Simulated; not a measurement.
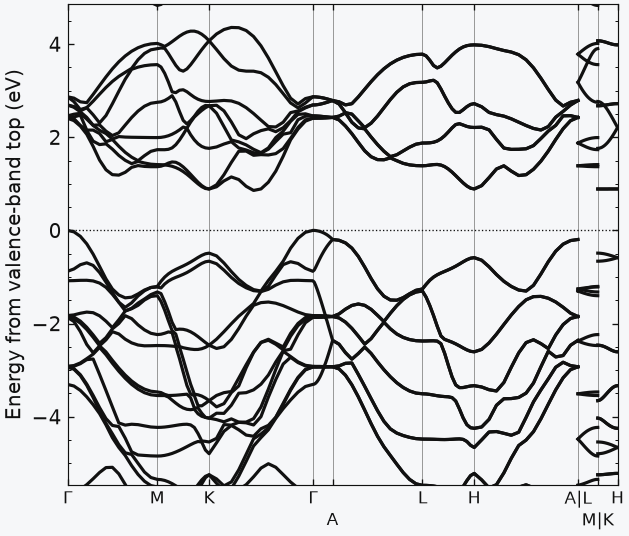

Band structure. Energies are counted from the top of the valence band.

> Which system does the plot belong to?
A. LiO, space group P4/mmm (No. 123), 2 atoms in the cell (a = 2.672 Å, c = 2.132 Å (tetragonal axes)); revPBE
B. MoSe2, space group P6_3/mmc, 6 atoms in the cell (a = 3.288 Å, c = 12.900 Å (hexagonal axes)); PBE
C. CdI2-type Ta2N, space group P-3m1, 3 atoms in the cell (a = 3.113 Å, c = 4.870 Å (hexagonal axes)); LDA

B. The material is gapped. The gap along this path is 0.86 eV and indirect, from the valence-band top at Γ to the conduction-band bottom between K and Γ; the smallest direct gap is 1.38 eV, at K. At K the lowest conduction band lies only 0.03 eV higher. The top valence level at Γ is a single band, not degenerate (spin aside). The top valence band spans 1.5 eV and the lowest conduction band 1.6 eV. A hexagonal (primitive) lattice: the path Γ–M–K–Γ–A–L–H–A|L–M|K–H runs through the special points of its Brillouin zone.

Level of theory: PBE, built-in PAW, no spin polarisation, no spin-orbit coupling, 9×9×2 k mesh, 420 eV cutoff, Fermi-Dirac smearing of 0.05 eV.

The cell's inner coordinates are idealised or old. Spin-orbit coupling is left out, which matters for Mo and Se. LDA, GGA and most meta-GGA functionals understate gaps. The cell is at 8 GPa in this functional.

Wall time of the runs: revPBE band structure (2 atoms), 0.92 s on 2 threads of Intel Xeon 6975P-C (Granite Rapids); LDA band structure (3 atoms), 2.3 s on 2 threads of Intel Xeon Platinum 8375C (Ice Lake); PBE band structure (6 atoms), 38 s on one thread of Intel Xeon at 2.3 GHz. The times give a sense of scale, and aren't a controlled comparison. The hosts were shared, so the times are rough. The program was a development build.
